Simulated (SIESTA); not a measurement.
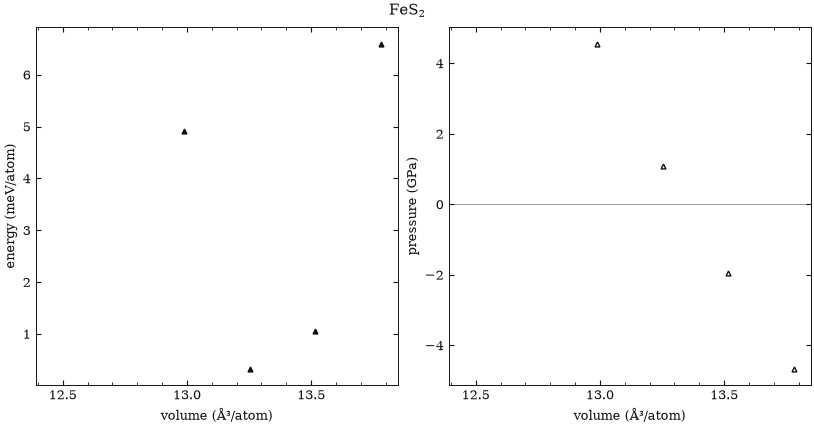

The plot gives the computed energy and pressure against volume for FeS₂, space group Pa-3 (No. 205).

Cell as given: a = 5.418 Å, b = 5.418 Å, c = 5.418 Å, α = 90.00°, β = 90.00°, γ = 90.00°; 12 atoms.

Calculation (SIESTA 5.4.2): DFT in numerical atomic orbitals with pseudopotentials, collinear spins; energies at scaled volumes of the given cell, shape and fractions fixed, counted from the fit's minimum, third-order Birch-Murnaghan fit. Level: PBE, collinear spin.

k mesh 5×5×5; occupations Fermi–Dirac; smearing width 0.05 eV; potentials PseudoDojo 0.4 standard, converted to PSML, two zetas on semicore shells; program settings basis DZP, mesh cutoff 800 Ry.

The points at volume 12.46 Å³/atom and 12.72 Å³/atom are left out of the plot. What values does the calculation give there?

```json
{"volume (Å³/atom)": "12.46", "energy (meV/atom)": "32.83", "pressure (GPa)": "12.67"}
{"volume (Å³/atom)": "12.72", "energy (meV/atom)": "15.52", "pressure (GPa)": "8.30"}
```

Caveats: mulliken charges mean little with such far-reaching orbitals; short basis over semicore shells; the atomic fractions, and in a volume scan the shape, are frozen while scaling, which makes layered, chain and framework solids too stiff.

Cost: the PBE equation of state behind this (12 atoms in its input) took 41 min of wall time on one thread of Intel Xeon 6975P-C (Granite Rapids). The host was shared with other jobs, which can slow a run.
